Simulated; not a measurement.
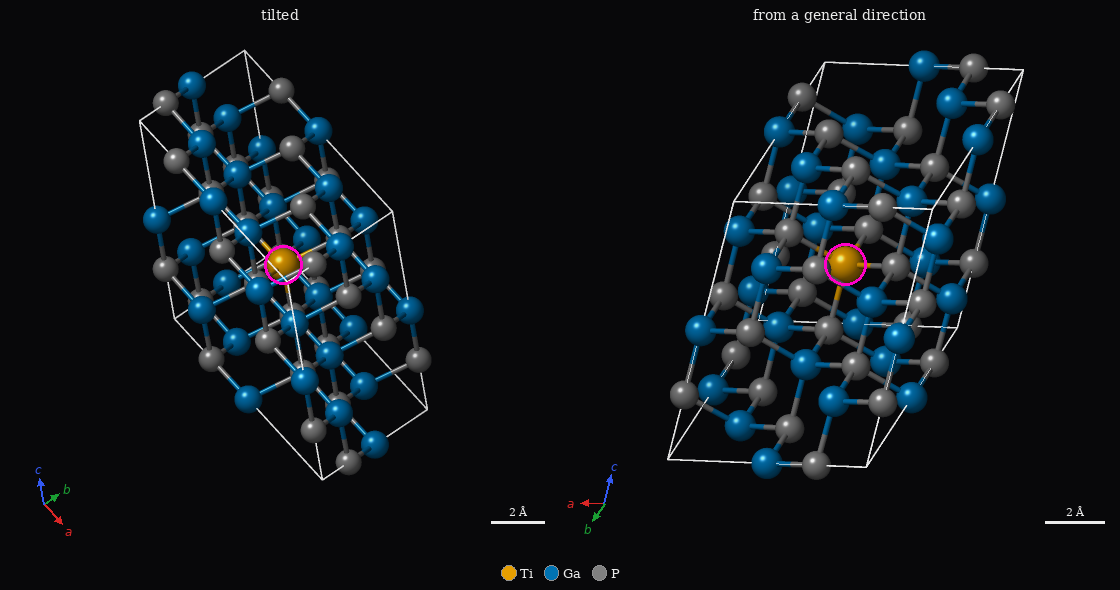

An orthographic ball-and-stick view of the structure, slightly off an axis and from a general direction. The box is the supercell; atoms on or close to its faces, edges and corners are drawn wherever they repeat. The host is GaP, in a cell of 32 sites, and the cell carries a charge of +1. A ring marks the defect's site.

Question: Spot the defect.

Answer: Titanium on a gallium site (a substitutional impurity). It is bonded to four P in a tetrahedral arrangement at about 2.4 Å.

The atoms were relaxed in the host's cell with the program, DFT r2SCAN, scalar-relativistic, plane waves, PAW.

Run time: the r2SCAN relaxation behind this needed 3.8 min of wall time on 8 threads of Intel Xeon at 2.5 GHz (Skylake/Cascade Lake). Shared machine; development build.
